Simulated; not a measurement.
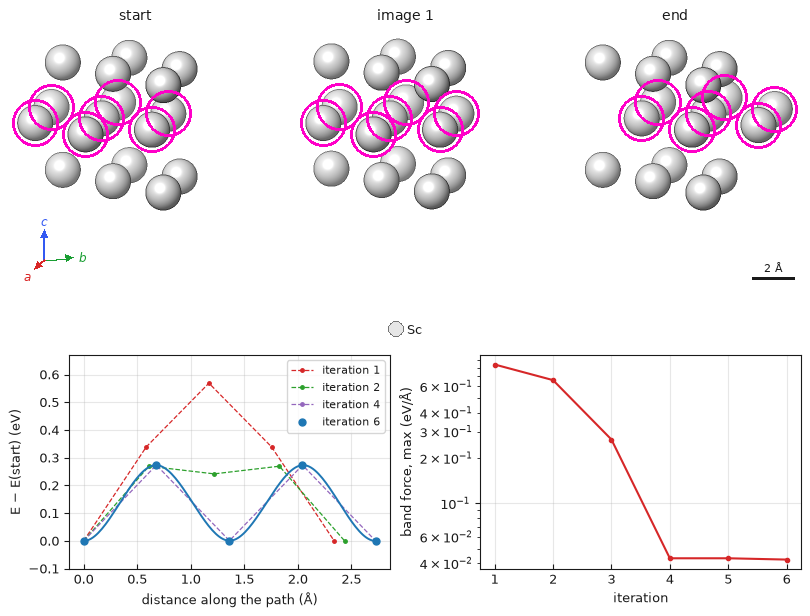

A nudged-elastic-band calculation for a 2-atom cell of Sc (set up in P6_3/mmc). Images are numbered from 0 (start) to 4 (end). The plot follows the band through its iterations. A spheres-only model of the atoms within 4.7 Å of the middle of the path, seen slightly off an axis. The moving atom is ringed, with any periodic copies.

The calculation used DFT, LDA, PAW with the program's default frozen-core files, scalar-relativistic.

The input:
```yaml
crystal:
  lattice:
    - [3.309, 0.0, 0.0]
    - [-1.6545, 2.8656780611, 0.0]
    - [0.0, 0.0, 5.2733]
  atoms:
    - { symbol: Sc, position: [0.3333333333, 0.6666666667, 0.25] }
    - { symbol: Sc, position: [0.6666666667, 0.3333333333, 0.75] }
kpoints:
  mp_grid: { grid: [8, 8, 4] }
scf:
  occupations: { method: fermi_dirac, width: 0.05 }
hamiltonian:
  xc: lda
  pseudopotentials: { kind: paw }
output:
  forces: true
neb:
  images: 3
  f_tol: 0.05
  max_iterations: 40
  relax_end_points: true
  final_atoms:
    - { symbol: Sc, position: [0.3333333333, 0.6666666667, 0.25] }
    - { symbol: Sc, position: [0.6666666667, 1.3333333333, 0.75] }
```

Launched with:
```bash
dft run input.yaml --threads 4 --pin off --max-ram 4096MiB --backend cpu --events-out ev --progress --plain --runs-dir out
```

How did the profile develop, and is the result final?

Answer. The run is converged, with reservations. The band converged in 6 iterations. The largest component of the band force went from 0.84 to 0.042 eV/Å. The climbing image converged on the top of the path. The first iteration put the highest image at 0.569 eV. The two ends have the same energy, and the highest point, image 1, lies 0.273 eV above the start. The profile has 2 maxima (images 1, 3) with a dip at image 2 (0.001 eV), so the process runs in steps.

The run behind this (2 atoms in its input) took 2 min (wall time) on 4 threads of Arm Neoverse V1, with a peak memory of 0.86 GiB. The host was shared with other jobs. The program was a development build.
